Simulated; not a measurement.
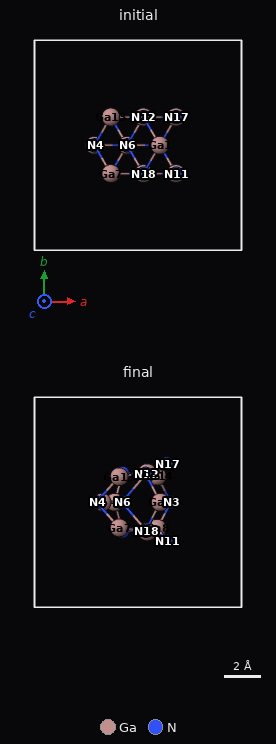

The structure of a wire of composition GaN before (top) and after (bottom) a relaxation, at one scale.

The picture is a ball-and-stick view of the cell of the calculation, with the vacuum cut short, seen along the c axis.

Case: wire along [1 1 1], 18 atoms a period.

The calculation used an electronic-structure code, DFT PBE, scalar-relativistic, plane waves, PAW.

Input file:
```yaml
crystal:
  lattice:
    - [13.6, 0.0, 0.0]
    - [0.0, 12.5, 0.0]
    - [0.0, 0.0, 7.8781932187]
  atoms:
    - { symbol: Ga, position: [0.6024030119, 0.5, 0.0], spin: 0.3 }
    - { symbol: Ga, position: [0.3293283135, 0.5, 0.6666666667], spin: 0.3 }
    - { symbol: "N", position: [0.6024030119, 0.5, 0.25], spin: 0.3 }
    - { symbol: "N", position: [0.3293283135, 0.5, 0.9166666667], spin: 0.3 }
    - { symbol: Ga, position: [0.4658656627, 0.5, 0.3333333333], spin: 0.3 }
    - { symbol: "N", position: [0.4658656627, 0.5, 0.5833333333], spin: 0.3 }
    - { symbol: Ga, position: [0.3975969881, 0.3713496435, 0.0], spin: 0.3 }
    - { symbol: Ga, position: [0.6706716865, 0.3713496435, 0.3333333333], spin: 0.3 }
    - { symbol: Ga, position: [0.5341343373, 0.6286503565, 0.6666666667], spin: 0.3 }
    - { symbol: "N", position: [0.3975969881, 0.3713496435, 0.25], spin: 0.3 }
    - { symbol: "N", position: [0.6706716865, 0.3713496435, 0.5833333333], spin: 0.3 }
    - { symbol: "N", position: [0.5341343373, 0.6286503565, 0.9166666667], spin: 0.3 }
    - { symbol: Ga, position: [0.3975969881, 0.6286503565, 0.0], spin: 0.3 }
    - { symbol: Ga, position: [0.6706716865, 0.6286503565, 0.3333333333], spin: 0.3 }
    - { symbol: Ga, position: [0.5341343373, 0.3713496435, 0.6666666667], spin: 0.3 }
    - { symbol: "N", position: [0.3975969881, 0.6286503565, 0.25], spin: 0.3 }
    - { symbol: "N", position: [0.6706716865, 0.6286503565, 0.5833333333], spin: 0.3 }
    - { symbol: "N", position: [0.5341343373, 0.3713496435, 0.9166666667], spin: 0.3 }
basis:
  ecutwfc: 420
kpoints:
  mp_grid: { grid: [1, 1, 4] }
hamiltonian:
  xc: pbe
scf:
  occupations: { method: gaussian, width: 0.05 }
  lower_state_search: "off"
output:
  forces: true
  stress: true
  eigenvalues: true
  populations: true
  write_density: true
  write_potential: true
  elf: true
  volumetric_format: npy
magnetization:
  spin_polarized: true
relax:
  adjacent_minimum: "off"
  f_tol: 0.02
  max_steps: 45
  cell: { fix: [a, b, alpha, beta, gamma], stress_tol: 0.03 }
```

Launched with:
```bash
dft run input.yaml --threads 4 --pin off --max-ram 11264MiB --backend cpu --events-out ev --progress --plain --runs-dir out
```

> Describe what moved and what it gained.

The energy falls by 6.974 eV per cell of the calculation in 15 accepted moves (20 points after the start). The largest force component goes from 2.4 to 0.0059 eV/Å. The line search rejected the trial steps at points 12, 14, 16 of the run, counted from 0. At 2 points the geometry stayed and the basis and grid were re-selected for the new cell (energy shift of 23.7 meV per cell of the calculation at most each time). The largest moves relative to the centre of the atoms, 1.08 Å, are those of Ga8 and Ga14. Largest moves by element: Ga 1.08 Å, N 1.00 Å. Along the periodic axis the drawn cell goes c 7.878 → 8.146 Å (+3.4 %). Among the contacts that change: Ga14–N16 3.771 → 2.029 Å, N3–Ga5 1.970 → 3.469 Å, N6–Ga15 1.970 → 2.302 Å, Ga2–N6 1.970 → 1.780 Å. New near contacts form, among them: Ga14–N16 (3.77 → 2.03 Å), Ga8–N10 (3.77 → 2.03 Å). Near contacts open, among them: N3–Ga5 (1.97 → 3.47 Å). Among the angles between lasting bonds that change: N4–Ga2–N6 109.5° → 150.6°, N11–Ga15–N18 109.5° → 139.6°, Ga9–N12–Ga13 109.5° → 130.1°. The program noted that the starting moments weren't kept. The run may lie on a higher electronic state than the lowest, so the end point isn't shown to be the ground-state structure. The run took 9.2 min on 4 threads of Intel(R) Xeon(R) 6975P-C (Granite Rapids) (shared host), peak memory 3.4 GiB.
